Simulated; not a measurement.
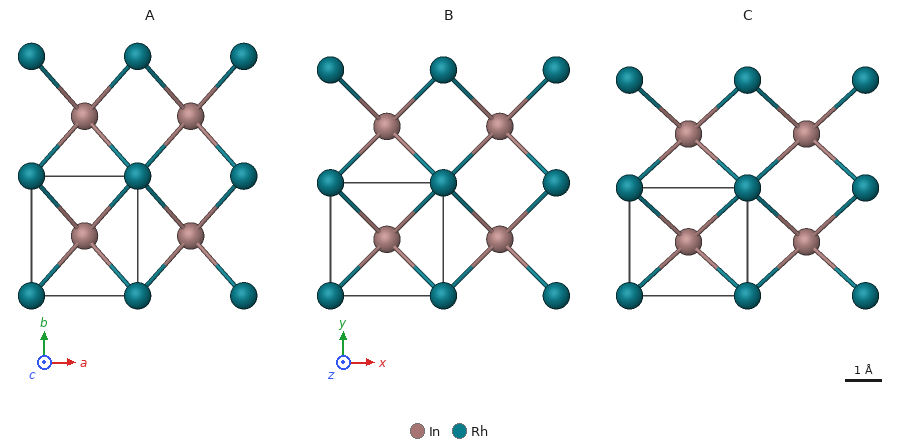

A scan of a crystal of InRh (Pm-3m) along one coordinate. x, y and z are the Cartesian axes of the input. A ball-and-stick model of the cell of the calculation, repeated 2 × 2 × 2 with one cell outlined, seen along the c axis.

Computed with DFT PBEsol, scalar-relativistic, plane waves, PAW. (plane-wave cutoff 420 eV; k-point mesh 16 × 16 × 16; occupations gaussian; smearing width 0.15 eV; no spin polarisation). Energies (free energies at the smearing named) are counted from the cell as listed in its source, which wasn't relaxed.

Question: What is being scanned?

Answer: The cell is strained along x and oppositely along y, with the atoms kept at their fractional coordinates. In the frames the strain is −0.06 (A), 0.00 (B), 0.045 (C). Their energies are 13.3 meV/atom, 0.0 meV/atom, 4.7 meV/atom.

Timing: 9 of the runs behind this (PBEsol single point; inputs of 2 atoms) took 5.3 to 32 s of wall time each (median 22 s), on one thread of Arm Neoverse V1. The hosts were shared, so the times are rough. The program was a development build.
